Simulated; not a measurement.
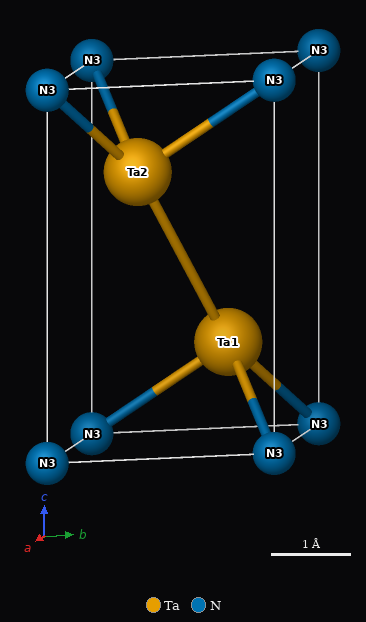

**Figure 1.** The structure (ball-and-stick view of the cell of the calculation, seen slightly off an axis; atoms are numbered from 1 in the order of the input).

## What a change does: single-point calculation on Ta$_{2}$N

System: Ta$_{2}$N (P-3m1, 3 atoms in the cell).
Method of run 1: Kohn-Sham DFT of a periodic cell, PBE, DFT+U, built-in PAW, spin-polarised.

The structure derives from a Materials Project entry. Text and figures count atoms from 1; the logs count them from 0 in places.

**The input, run 1**
```yaml
crystal:
  lattice:
    - [3.0493158896, 0.0, 0.0]
    - [-1.5246579448, 2.6407850245, 0.0]
    - [0.0, 0.0, 4.7704285953]
  atoms:
    - { symbol: Ta, position: [0.3333333333, 0.6666666667, 0.254711], spin: 0.5 }
    - { symbol: Ta, position: [0.6666666667, 0.3333333333, 0.745289], spin: -0.5 }
    - { symbol: "N", position: [0.0, 0.0, 0.0] }
hamiltonian:
  xc: pbe
  pseudopotentials: { kind: paw }
  hubbard:
    sites: [{ species: Ta, l: d, u_eff: 1.0 }]
    projectors: all-electron-ortho-atomic
    double_counting: amf
magnetization:
  spin_polarized: true
kpoints:
  mp_grid: { grid: [10, 10, 6] }
scf:
  occupations: { method: fermi_dirac, width: 0.15 }
output:
  forces: true
  stress: true
  eigenvalues: true
```

Command:
```bash
dft run input.yaml --threads 2 --pin off --max-ram 5120MiB --backend cpu --events-out ev --progress --plain --runs-dir out
```

Hardware: 2 threads of Arm Neoverse V1, 24 GiB of memory available, shared host.

**Output, shortened to warnings, some set-up lines, iterations and results (run 1)**
```
WARN: the starting moments were not kept: the SCF closed with an absolute magnetisation of 4.4e-6 μB, where they sum to 1 μB in size (2 sites). That is at most 0.1 of that sum. Measured as dr2_m measures the in/out step, that magnetisation stands 1.9e-12 eV from none, at or under the dr2_threshold of 1.0e-7 eV: it is no larger than a step whose dr2_m would equal this threshold. The system may …
Basis set: ecut = 420 eV, 747 PW (Γ), exchange–correlation on 48×48×64 points (8 copies of the dense FFT grid, shifted against one another)
Symmetry: 6 space group operations
k-points: 72 of 600 (time reversal used)
Initial density: superposition of atomic densities (chi_scale 0.1, normalization cell, long waves kept (reshape's long-wave potential 0.05 eV rms))
[...]
SCF iter   1: F=—  HF=-20251.514514 eV  |F-HF|=—  |Δ(HF+E_count)|=         —  Δρ=3.40e-2 (↑3.40e-2 ↓3.40e-2)  dr2=3.16e0  dr2_m=1.36e-1  M=-0.000 μB ∫|m|=0.193 μB  β_m=0.30  …
SCF iter   2: F=—  HF=-20251.283507 eV  |F-HF|=—  |Δ(HF+E_count)|=   2.31e-1  Δρ=2.58e-2 (↑2.58e-2 ↓2.58e-2)  dr2=1.98e0  dr2_m=7.25e-2  M=0.000 μB ∫|m|=0.155 μB  β_m=0.30  …
SCF iter   3: F=—  HF=-20250.830851 eV  |F-HF|=—  |Δ(HF+E_count)|=   4.53e-1  Δρ=1.11e-2 (↑1.11e-2 ↓1.11e-2)  dr2=2.26e-2  dr2_m=3.76e-2  M=-0.000 μB ∫|m|=0.130 μB  β_m=0.30  …
SCF iter   4: F=—  HF=-20250.830082 eV  |F-HF|=—  |Δ(HF+E_count)|=   7.69e-4  Δρ=8.14e-3 (↑8.11e-3 ↓8.14e-3)  dr2=5.76e-3  dr2_m=2.04e-2  M=0.000 μB ∫|m|=0.105 μB  β_m=0.30  …
SCF iter   5: F=—  HF=-20250.832042 eV  |F-HF|=—  |Δ(HF+E_count)|=   1.96e-3  Δρ=5.70e-3 (↑5.70e-3 ↓5.63e-3)  dr2=4.08e-4  dr2_m=1.12e-2  M=-0.000 μB ∫|m|=0.085 μB  β_m=0.30  …
[... 7 lines ...]
SCF iter  13: F=-20250.837824 eV  HF=-20250.837824 eV  |F-HF|=1.67e-8  |Δ(HF+E_count)|=   1.41e-6  Δρ=1.15e-5 (↑1.15e-5 ↓1.14e-5)  dr2=7.27e-8  dr2_m=2.76e-8  M=-0.000 μB …
SCF iter  14: F=-20250.837824 eV  HF=-20250.837824 eV  |F-HF|=9.39e-9  |Δ(HF+E_count)|=   9.18e-8  Δρ=4.66e-6 (↑4.66e-6 ↓4.66e-6)  dr2=2.25e-8  dr2_m=3.28e-9  M=-0.000 μB …
SCF iter  15: F=-20250.837824 eV  HF=-20250.837824 eV  |F-HF|=4.40e-10  |Δ(HF+E_count)|=   6.24e-9  Δρ=7.71e-7 (↑7.44e-7 ↓7.71e-7)  dr2=3.46e-11  dr2_m=1.90e-10  M=-0.000 μB …
SCF iter  16: F=-20250.837824 eV  HF=-20250.837824 eV  |F-HF|=4.73e-11  |Δ(HF+E_count)|=  5.46e-10  Δρ=2.50e-7 (↑2.42e-7 ↓2.50e-7)  dr2=3.62e-12  dr2_m=2.01e-11  M=-0.000 μB …
SCF 1 converged in 16 iterations: F = -20250.837824 eV  dr2 = 3.62e-12
WARN: the starting moments were not kept: the SCF closed with an absolute magnetisation of 4.4e-6 μB, where they sum to 1 μB in size (2 sites). That is at most 0.1 of that sum. Measured as dr2_m measures the in/out step, that magnetisation stands 1.9e-12 eV from none, at or under the dr2_threshold …
SCF converged after 16 iterations
Magnetization: -0.0000 μB (15.5000 up, 15.5000 down)
Absolute magnetization: 0.0000 μB (∫|ρ↑−ρ↓|, with the PAW one-centre terms)
Spin contamination: 0.0000 ħ² per cell (⟨S²⟩ above its minimum at these occupations)
Per-site moments (μB) at R_I (Å): [(-8.51175935571436e-9, 0.8823898006612807), (-4.140974968428357e-8, 0.8823898006612807), (2.0290168597052136e-8, 0.8823898006612807)]
Free energy (F): -20250.837824 eV
Harris-Foulkes:  -20250.837824 eV  (|F-HF|=4.73e-11)
Internal energy: -20250.749471 eV  (E = F + TS)
E sigma→0 (E₀):  -20250.793648 eV
Entropy (-TS):   -0.088353 eV (-29.451 meV/atom)
Fermi energy:    20.939773 eV
--- Per-component energies (eV) ---
  E_band       = -139.513097
  E_kinetic    = 871.413111
  E_local      = -1173.625572  (includes V_loc(G=0)·N_el)
  E_nonlocal   = 75.024657
  E_hartree    = 411.673202
  E_xc         = -500.307760
  E_vxc        = -488.923174  (∫ρ·V_xc dr)
[...]
```

For run 2 the input was changed thus:
```diff
-    - [3.0493158896, 0.0, 0.0]
-    - [-1.5246579448, 2.6407850245, 0.0]
-    - [0.0, 0.0, 4.7704285953]
+    - [3.1538249076, 0.0, 0.0]
+    - [-1.5769124538, 2.731292489, 0.0]
+    - [0.0, 0.0, 4.9339252043]
```

Predict how the results change.

With the same functional and potentials, run 2 lies 20.5 meV per atom lower. The pressure goes from 18.44 to −11.00 GPa. The largest force goes from 0.364 to 0.218 eV/Å. The volume per atom goes from 12.80 to 14.17 Å³. The SCF takes 14 iterations against 16. The plane waves at Γ go from 747 to 833.

**Output, shortened to warnings, some set-up lines, iterations and results (run 2)**
```
WARN: the starting moments were not kept: the SCF closed with an absolute magnetisation of 3.9e-7 μB, where they sum to 1 μB in size (2 sites). That is at most 0.1 of that sum. Measured as dr2_m measures the in/out step, that magnetisation stands 1.7e-14 eV from none, at or under the dr2_threshold of 1.0e-7 eV: it is no larger than a step whose dr2_m would equal this threshold. The system may …
Basis set: ecut = 420 eV, 833 PW (Γ), exchange–correlation on 48×48×72 points (8 copies of the dense FFT grid, shifted against one another)
Symmetry: 6 space group operations
k-points: 72 of 600 (time reversal used)
Initial density: superposition of atomic densities (chi_scale 0.1, normalization cell, long waves kept (reshape's long-wave potential 0.06 eV rms))
[...]
SCF iter   1: F=—  HF=-20251.684717 eV  |F-HF|=—  |Δ(HF+E_count)|=         —  Δρ=3.38e-2 (↑3.38e-2 ↓3.38e-2)  dr2=3.64e0  dr2_m=1.33e-1  M=0.000 μB ∫|m|=0.218 μB  β_m=0.30  …
SCF iter   2: F=—  HF=-20251.393927 eV  |F-HF|=—  |Δ(HF+E_count)|=   2.91e-1  Δρ=2.48e-2 (↑2.48e-2 ↓2.48e-2)  dr2=2.17e0  dr2_m=7.10e-2  M=0.000 μB ∫|m|=0.177 μB  β_m=0.30  …
SCF iter   3: F=—  HF=-20250.935254 eV  |F-HF|=—  |Δ(HF+E_count)|=   4.59e-1  Δρ=1.26e-2 (↑1.26e-2 ↓1.26e-2)  dr2=1.61e-1  dr2_m=3.72e-2  M=-0.000 μB ∫|m|=0.150 μB  β_m=0.30  …
SCF iter   4: F=—  HF=-20250.892987 eV  |F-HF|=—  |Δ(HF+E_count)|=   4.23e-2  Δρ=7.75e-3 (↑7.75e-3 ↓7.75e-3)  dr2=1.07e-2  dr2_m=2.01e-2  M=-0.000 μB ∫|m|=0.124 μB  β_m=0.30  …
SCF iter   5: F=—  HF=-20250.894240 eV  |F-HF|=—  |Δ(HF+E_count)|=   1.25e-3  Δρ=5.67e-3 (↑5.67e-3 ↓5.67e-3)  dr2=4.85e-3  dr2_m=1.11e-2  M=-0.000 μB ∫|m|=0.102 μB  β_m=0.30  …
[... 5 lines ...]
SCF iter  11: F=—  HF=-20250.899355 eV  |F-HF|=—  |Δ(HF+E_count)|=   9.60e-6  Δρ=2.93e-5 (↑2.92e-5 ↓2.93e-5)  dr2=6.88e-7  dr2_m=1.80e-7  M=0.000 μB ∫|m|=0.001 μB  β_m=0.85  …
SCF iter  12: F=-20250.899356 eV  HF=-20250.899356 eV  |F-HF|=1.84e-8  |Δ(HF+E_count)|=   4.92e-7  Δρ=4.81e-6 (↑4.81e-6 ↓4.81e-6)  dr2=4.26e-9  dr2_m=7.01e-9  M=0.000 μB …
SCF iter  13: F=-20250.899356 eV  HF=-20250.899356 eV  |F-HF|=7.28e-11  |Δ(HF+E_count)|=   3.17e-8  Δρ=5.17e-7 (↑5.17e-7 ↓5.17e-7)  dr2=2.33e-10  dr2_m=4.35e-11  M=0.000 μB …
SCF iter  14: F=-20250.899356 eV  HF=-20250.899356 eV  |F-HF|=1.09e-11  |Δ(HF+E_count)|=  2.11e-10  Δρ=6.34e-8 (↑6.31e-8 ↓6.34e-8)  dr2=9.33e-12  dr2_m=1.42e-13  M=0.000 μB …
SCF 1 converged in 14 iterations: F = -20250.899356 eV  dr2 = 9.33e-12
WARN: the starting moments were not kept: the SCF closed with an absolute magnetisation of 3.9e-7 μB, where they sum to 1 μB in size (2 sites). That is at most 0.1 of that sum. Measured as dr2_m measures the in/out step, that magnetisation stands 1.7e-14 eV from none, at or under the dr2_threshold …
SCF converged after 14 iterations
Magnetization: 0.0000 μB (15.5000 up, 15.5000 down)
Absolute magnetization: 0.0000 μB (∫|ρ↑−ρ↓|, with the PAW one-centre terms)
Spin contamination: 0.0000 ħ² per cell (⟨S²⟩ above its minimum at these occupations)
Per-site moments (μB) at R_I (Å): [(6.438434414274514e-8, 0.9126318926198024), (-6.417206518054171e-8, 0.9126318926198024), (-1.0587719601910581e-10, 0.9126318926198024)]
Free energy (F): -20250.899356 eV
Harris-Foulkes:  -20250.899356 eV  (|F-HF|=1.09e-11)
Internal energy: -20250.798570 eV  (E = F + TS)
E sigma→0 (E₀):  -20250.848963 eV
Entropy (-TS):   -0.100786 eV (-33.595 meV/atom)
Fermi energy:    18.758722 eV
--- Per-component energies (eV) ---
  E_band       = -205.128509
  E_kinetic    = 859.693350
  E_local      = -1297.580816  (includes V_loc(G=0)·N_el)
  E_nonlocal   = 72.586106
  E_hartree    = 444.312437
  E_xc         = -496.592566
  E_vxc        = -483.994805  (∫ρ·V_xc dr)
[...]
```

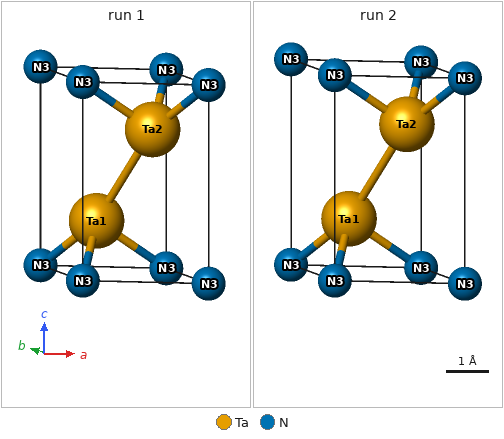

**Figure 2.** The two input geometries at one scale (ball-and-stick view of the cell of the calculation, seen slightly off an axis). No atom moves by more than 0.005 Å relative to the cell. Cell: a = b 3.049 → 3.154 Å (+3.4 %), c 4.770 → 4.934 Å (+3.4 %). Volume +10.6 %. Among the contacts that change: Ta1–Ta1 3.049 → 3.154 Å, Ta1–Ta2 3.001 → 3.104 Å, Ta1–N3 2.139 → 2.212 Å.

**The two runs side by side**

```tsv
quantity	run 1	run 2
outcome	converged	converged
free energy per atom (eV)	−6750.2793	−6750.2998
energy per atom, smearing taken to zero (eV)	−6750.2645	−6750.2830
gap on the mesh (eV)	0.00	0.00
net moment of the cell (μB)	0.00	0.00
absolute moment of the cell (μB)	0.00	0.00
pressure (GPa)	18.44	−11.00
volume per atom (Å³)	12.80	14.17
largest force (eV/Å)	0.364	0.218
SCF iterations	16	14
irreducible k-points	72	72
plane waves at Γ	747	833
wall time (shared host)	13 s	11 s
```

For both runs: Warnings: starting moments were lost or changed. Points of doubt noted for this run: state may lie high. Spin–orbit coupling is left out, which matters for Ta. For run 1: The cell is under a pressure of 18.4 GPa at this level, so it is not at its volume of zero pressure. For run 2: The cell is under a tension of 11.0 GPa at this level, so it is not at its volume of zero pressure.
